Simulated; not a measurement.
```cif
data_structure
_symmetry_space_group_name_H-M 'P 1'
_symmetry_Int_Tables_number 1
_cell_length_a 5.9349
_cell_length_b 5.9354
_cell_length_c 5.9691
_cell_angle_alpha 109.022
_cell_angle_beta 109.015
_cell_angle_gamma 109.471
_cell_volume 163.64
loop_
_atom_site_label
_atom_site_type_symbol
_atom_site_fract_x
_atom_site_fract_y
_atom_site_fract_z
_atom_site_occupancy
Ge1 Ge 0.20192 0.70188 0.20155 1
Ge2 Ge 0.50231 0.79544 0.00016 1
Ge3 Ge 0.29607 0.50221 0.50220 1
Ge4 Ge 0.00120 0.00192 0.29691 1
Ge5 Ge 0.79808 0.29812 0.79845 1
Ge6 Ge 0.49769 0.20456 0.99984 1
Ge7 Ge 0.70393 0.49779 0.49780 1
Ge8 Ge 0.99880 0.99808 0.70309 1
```

Space group P-1 (the symbol depends on the tolerance); a cell that goes back to a database of computed crystals (as listed there, or changed since), not necessarily the ambient phase.

Method: DFT LDA, plane waves, PAW.

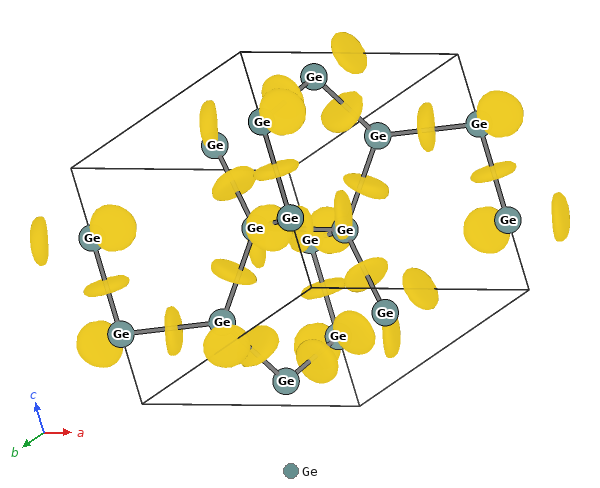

Ge. Isosurface of the ELF at 0.65 (yellow), seen at an oblique angle. Core shells and regions of very low density are left out. Sticks mark near contacts.

Core electrons are frozen (PAW), and the valence fields are smoothed inside the atomic spheres.

Question: What do the ELF domains correspond to?

Answer: The ELF exceeds this value in 16 regions between bonded Ge–Ge atoms, counted in one cell of 8 atoms. Regions shared between cells count once. Along the contacts the grid gives the following. Ge–Ge (2.44 Å): the ELF peaks at about 0.75 between the atoms. Ge–Ge (2.48 Å): the ELF peaks at about 0.75 between the atoms.

Question: Does the calculation make it a metal, or give it a gap?

Answer: It is metallic or semimetallic at this level of theory: no gap opens.

Time and hardware: the run behind this (8 atoms in its input) needed 3.3 min of wall time on one thread of Arm Neoverse V1. The host was shared with other jobs. The program was a development build.
